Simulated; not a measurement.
Consider Ti₈Al₂₄F (slab).

The calculation's input:

```
crystal:
  lattice:
    - [7.8665414453, 0.0, 0.0]
    - [0.0, 8.0154941106, 0.0]
    - [0.0, 0.0, 25.0747359992]
  atoms:
    - { symbol: Al, position: [0.25, 0.0, 0.3389866198] }
    - { symbol: Al, position: [0.25, 0.5, 0.3389866198] }
    - { symbol: Al, position: [0.75, 0.0, 0.3389866198] }
    - { symbol: Al, position: [0.75, 0.5, 0.3389866198] }
    - { symbol: Al, position: [0.5, 0.25, 0.3389866198] }
    - { symbol: Al, position: [0.5, 0.75, 0.3389866198] }
    - { symbol: Al, position: [0.0, 0.25, 0.3389866198] }
    - { symbol: Al, position: [0.0, 0.75, 0.3389866198] }
    - { symbol: Ti, position: [0.5, 0.0, 0.4145827906] }
    - { symbol: Ti, position: [0.5, 0.5, 0.4145827906] }
    - { symbol: Ti, position: [0.0, 0.0, 0.4145827906] }
    - { symbol: Ti, position: [0.0, 0.5, 0.4145827906] }
    - { symbol: Al, position: [0.75, 0.25, 0.4227658128] }
    - { symbol: Al, position: [0.75, 0.75, 0.4227658128] }
    - { symbol: Al, position: [0.25, 0.25, 0.4227658128] }
    - { symbol: Al, position: [0.25, 0.75, 0.4227658128] }
    - { symbol: Al, position: [0.5, 0.25, 0.4988611816] }
    - { symbol: Al, position: [0.5, 0.75, 0.4988611816] }
    - { symbol: Al, position: [0.0, 0.25, 0.4988611816] }
    - { symbol: Al, position: [0.0, 0.75, 0.4988611816] }
    - { symbol: Ti, position: [0.75, 0.0, 0.5056031676] }
    - { symbol: Ti, position: [0.75, 0.5, 0.5056031676] }
    - { symbol: Ti, position: [0.25, 0.0, 0.5056031676] }
    - { symbol: Ti, position: [0.25, 0.5, 0.5056031676] }
    - { symbol: Al, position: [0.5, 0.0, 0.5832137864] }
    - { symbol: Al, position: [0.5, 0.5, 0.5832137864] }
    - { symbol: Al, position: [0.0, 0.0, 0.5832137864] }
    - { symbol: Al, position: [0.0, 0.5, 0.5832137864] }
    - { symbol: Al, position: [0.75, 0.25, 0.5833062954] }
    - { symbol: Al, position: [0.75, 0.75, 0.5833062954] }
    - { symbol: Al, position: [0.25, 0.25, 0.5833062954] }
    - { symbol: Al, position: [0.25, 0.75, 0.5833062954] }
    - { symbol: F, position: [0.3659800696, 0.7367630078, 0.6417703843] }
basis:
  ecutwfc: 420
kpoints:
  mp_grid: { grid: [4, 4, 1] }
hamiltonian:
  xc: pbe
scf:
  occupations: { method: gaussian, width: 0.1 }
output:
  forces: true
  eigenvalues: true
  write_density: true
  write_potential: true
  elf: true
  volumetric_format: npy
relax:
  adjacent_minimum: "off"
  f_tol: 0.02
  max_steps: 70
  constraints: [{ sites: [0, 1, 2, 3, 4, 5, 6, 7, 8, 9, 10, 11, 12, 13, 14, 15] }]
efield:
  axis: 3
  dipole_correction: true
  ramp_width: 0.04
```

Run with:

```sh
dft run input.yaml --threads 4 --pin off --max-ram 10240MiB --backend cpu --events-out ev --progress --plain --runs-dir out
```

The fields are those of the run's last geometry, not of the input's.

Relaxed with some atoms or directions held in place (force components of up to 0.3 eV/Å remain); computed without spin polarisation.

Level of theory: DFT PBE, scalar-relativistic, plane waves, PAW.

What can the converged valence pseudo-density and electron localisation function tell about the bonding?

Answer. Ti–Al (2.79 Å): ρ is about 0.21 e/Å³ halfway; the ELF is about 0.35 at the midpoint.
Ti–Al (2.79 Å): ρ at the midpoint is about 0.21 e/Å³; the ELF is about 0.35 at the midpoint.
Ti–Al (2.85 Å): ρ at the midpoint is about 0.2 e/Å³; the ELF is about 0.35 at the midpoint.

Does the calculation give a band gap?

Answer. It is metallic or semimetallic at this level of theory: no gap opens.

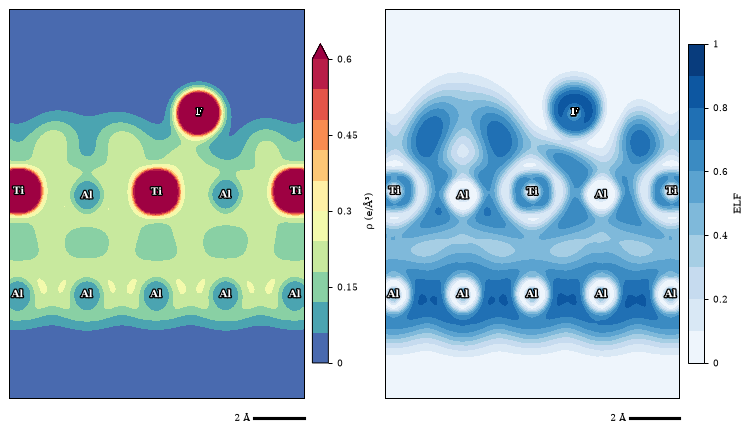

Computed valence pseudo-density and electron localisation function on the (11̄0) plane of the calculation cell, a cut from vacuum to vacuum, in this order. 

Core electrons are frozen (PAW), and the valence fields are smoothed inside the atomic spheres.

Run time: the PBE relaxation behind this (33 atoms in its input) took 5.9 min (wall time) on 4 threads of Intel Xeon 6975P-C (Granite Rapids), with a peak memory of 4.3 GiB. The host was shared with other jobs. The program was a development build.
